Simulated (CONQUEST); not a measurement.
**AgI: 7 runs along one coordinate**

System: AgI (Fm-3m, 4 atoms in the cell).
Method: Kohn-Sham DFT of a periodic cell, PBE, PseudoDojo NC PBE, no spin polarisation (CONQUEST 1.3).

The 7 runs differ only in the geometry, by an even scaling of the cell at fixed fractional positions. The structure derives from a Materials Project entry.

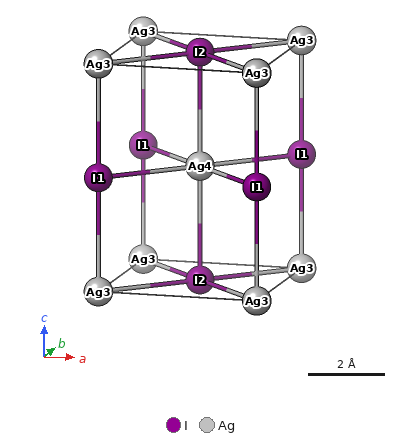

Figure 1. The structure of run 4 (ball-and-stick view of the cell of the calculation, seen slightly off an axis; atoms are numbered from 1 in the order of the input).

## Input of run 4
```
IO.Title AgI
IO.Coordinates coords.dat
IO.FractionalAtomicCoords T
IO.Iprint 2
IO.Iprint_init 1
General.NumberOfSpecies 2
General.PseudopotentialType hamann
AtomMove.TypeOfRun static
AtomMove.FullStress T
Grid.PointsAlongX 48
Grid.PointsAlongY 48
Grid.PointsAlongZ 60
DM.SolutionMethod diagon
Diag.MPMesh T
Diag.GammaCentred T
Diag.MPMeshX 6
Diag.MPMeshY 6
Diag.MPMeshZ 5
Diag.kT 0.00183747
minE.SCTolerance 1e-6
SC.MaxIters 100
IO.AtomChargeOutput T
%block ChemicalSpeciesLabel
1 126.900 I
2 107.870 Ag
%endblock
```

Command:
```bash
Conquest
```

Lattice vectors (Å) and fractional positions of run 4:
```
   4.362142    0.000000    0.000000
   0.000000    4.362142    0.000000
   0.000000    0.000000    6.169000
I   0.000000  0.000000  0.500000
I   0.500000  0.500000  0.000000
Ag  0.000000  0.000000  0.000000
Ag  0.500000  0.500000  0.500000
```

Run 3 has the same physical settings and fractional positions; its lattice vectors (Å) are:
```
   4.332865    0.000000    0.000000
   0.000000    4.332865    0.000000
   0.000000    0.000000    6.127596
```

## Results, with one run withheld

```tsv
run	volume per atom (Å³)	free energy per atom, from the lowest run given (meV)	pressure (GPa)	gap on the mesh (eV)
1	27.586	22.16	3.30	0.64
2	28.173	11.75	2.33	0.70
3	28.759	?	?	?
4	29.346	1.95	0.79	0.80
5	29.933	0.00	0.15	0.85
6	30.520	0.63	−0.60	0.90
7	31.107	3.90	−1.17	0.95
```

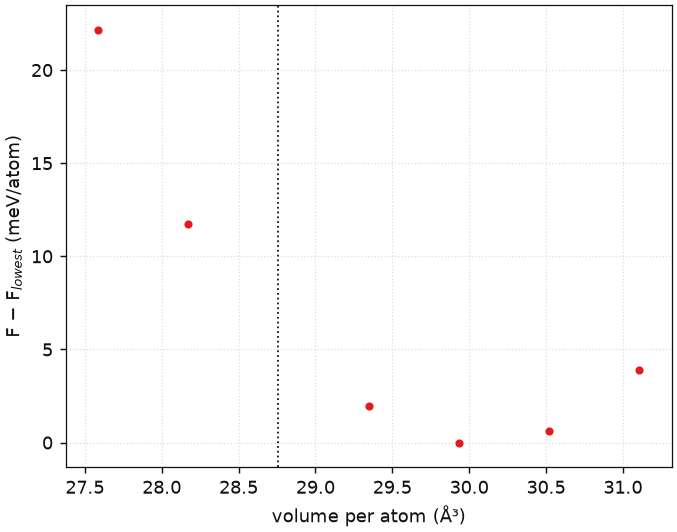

Figure 2. Free energy per atom of the runs given; the dotted line marks run 3.

Estimate the energy of run 3 from the others.

A cubic polynomial in V^(−2/3) (the Birch–Murnaghan form), fitted to the 6 runs given, misses them by at most 0.46 meV per atom. With x = V^(−2/3) − 0.10498 Å⁻², it reads F = 1.2649 + 1684 x + 6.1386e+05 x² + 3.9306e+06 x³ (meV per atom). At run 3 it gives 5.38 meV per atom, and the run itself gives 5.41. The slope of the fit gives a pressure −dF/dV of 1.43 GPa there, and the run prints 1.07 GPa. The two needn't agree exactly: the fit is approximate, and the printed stress carries an error of its own. The fit has its minimum at 29.993 Å³ per atom, where V d²F/dV² gives 30.4 GPa: the bulk modulus at this level, since symmetry fixes the shape and the positions. The gap on the mesh goes, without turning, from 0.64 eV in run 1 to 0.95 eV in run 7; run 3 has 0.75 eV. These are gaps of this functional on this mesh, which can miss the band edges; they aren't the measured gap.

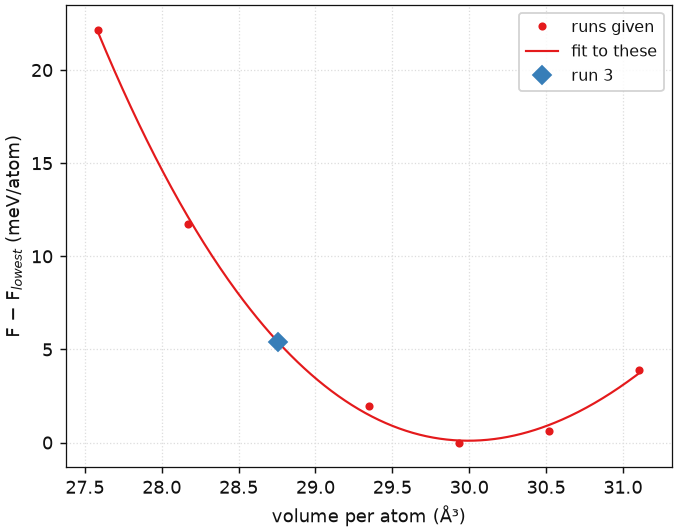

Figure 3. The fit and the withheld run.

## Some lines of the output (run 3)
```
[...]
          DFT Total Energy                 :      -335.898295586692257 Ha
          Free Energy (E-TS)               :      -335.910267893499110 Ha
          DFT Total Energy                 :      -335.908800277161731 Ha
          Free Energy (E-TS)               :      -335.909666965763279 Ha
          DFT Total Energy                 :      -335.909636758561192 Ha
          Free Energy (E-TS)               :      -335.909643584539310 Ha
          DFT Total Energy                 :      -335.909642173290763 Ha
          Free Energy (E-TS)               :      -335.909643458462085 Ha
          DFT Total Energy                 :      -335.909642415759663 Ha
          Free Energy (E-TS)               :      -335.909643471063646 Ha
          DFT Total Energy                 :      -335.909642433483839 Ha
      | Free Energy as E-TS      =      -335.909643471063646 Ha
      |* DFT total energy        =      -335.909642433483839 Ha
    force: Average pressure:      1.07430593 GPa
```

Notes: With a small basis of atomic orbitals these values can differ much from converged plane-wave results.

Time and hardware: 7 timed runs behind this (PBE equation of state) took 29 to 38 s of wall time each (median 31 s), on one thread of Intel Xeon 6975P-C (Granite Rapids). The hosts were shared, so the times are rough.
